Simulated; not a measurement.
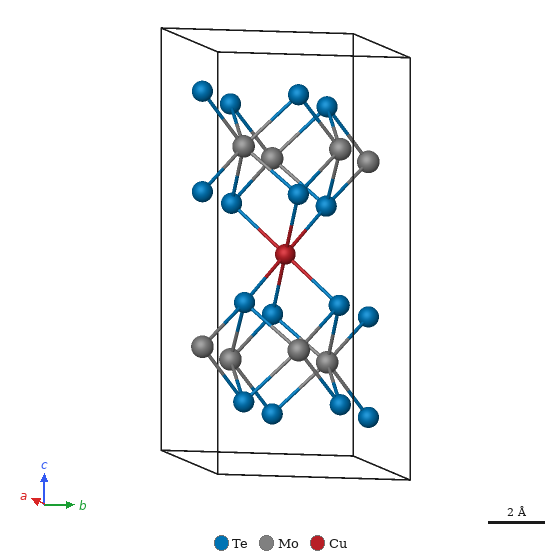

An orthographic ball-and-stick view of the structure, from a general direction. The wireframe shows the supercell. The host is Te$_{2}$Mo, in a cell of 24 sites, and the cell carries a charge of +1.

**Name the defect and give its surroundings.**

An interstitial copper atom. It is bonded to six Te in a distorted octahedral arrangement at about 2.8 Å.

Computational set-up: unnamed code, DFT PBE, scalar-relativistic, plane waves, PAW, wavefunction cutoff 420 eV, k-point mesh 2×2×2, Gaussian smearing of 0.01 eV, collinear spins.

**Is there a net moment in the defective cell?**

No net moment in this solution.

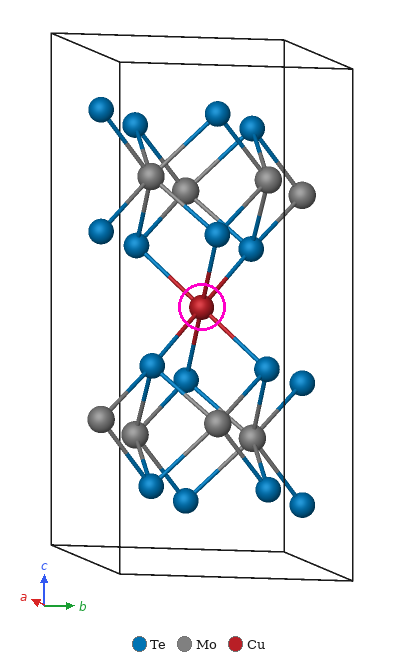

The same cell with a ring at the defect's site.

The atoms were relaxed in the host's cell with DFT PBE, scalar-relativistic, plane waves, PAW.

The PBE relaxation behind this (25 atoms in its input) took 78 s on 4 threads of Intel Xeon 6975P-C (Granite Rapids), with a peak memory of 4 GiB. The machine was shared, and the program was a development build.
